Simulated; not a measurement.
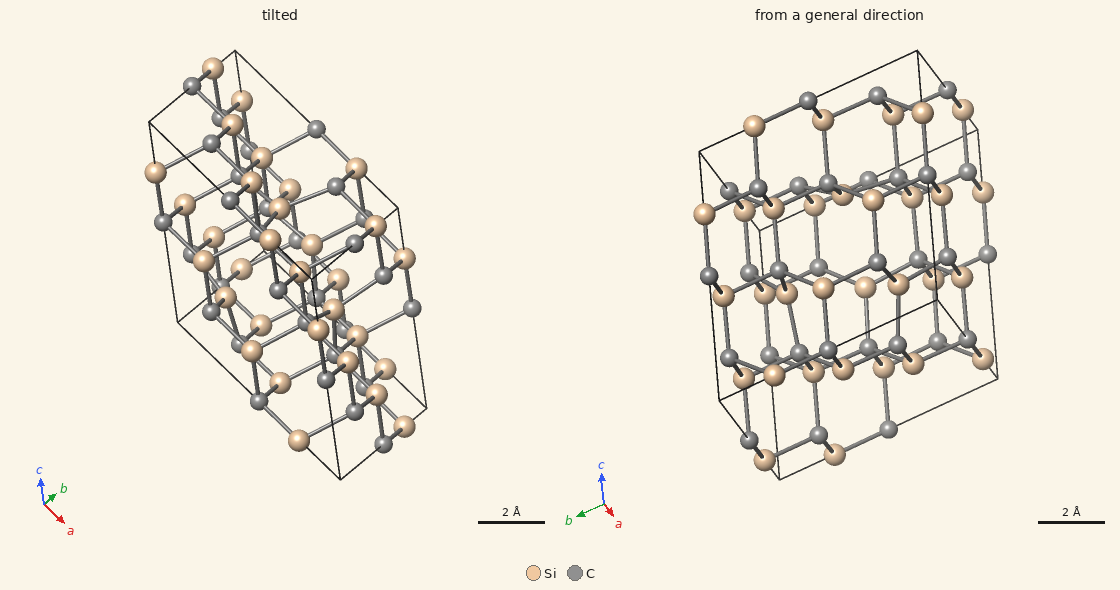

Ball-and-stick drawing of the structure, looking slightly off an axis and from a general direction. One supercell is framed, with atoms on its boundary repeated. The host is SiC, in a cell of 32 sites, and the cell carries a charge of +3.

How does this supercell depart from the perfect host?

Answer. A carbon vacancy. Around the empty site lie four Si at about 2.1 Å.

Theory: DFT PBE, scalar-relativistic, plane waves, PAW. Numerical settings: a kinetic-energy cutoff of 420 eV, a 2×2×2 k-point grid, Gaussian smearing of 0.01 eV, collinear spins.

Is the defect spin-polarised?

Answer. Yes, a net moment of 0.5 μB per cell in this solution, though bands are partly filled on the k-mesh, so it needn't be a moment of the defect.

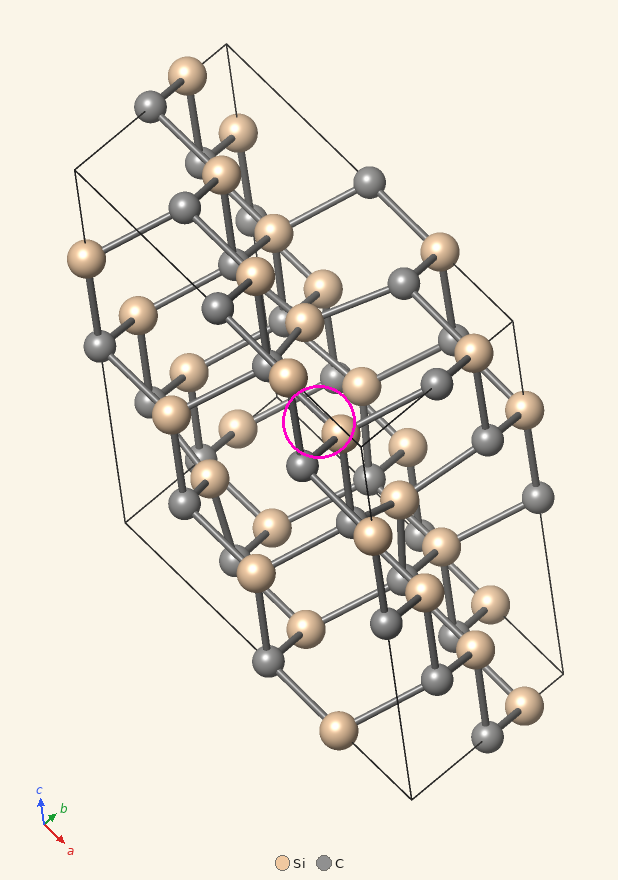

The same cell with a ring at the defect's site.

The atoms were relaxed in the host's cell with DFT PBE, scalar-relativistic, plane waves, PAW.

Run time: a run of the PBE relaxation behind this (31 atoms in its input) needed 38 s on 4 threads of Arm Neoverse V1, with a peak memory of 0.91 GiB. Command: `dft run input.yaml --threads 4 --pin off --max-ram 6144MiB --backend cpu --events-out ev --progress --plain --runs-dir out`. The machine was shared, and the program was a development build.
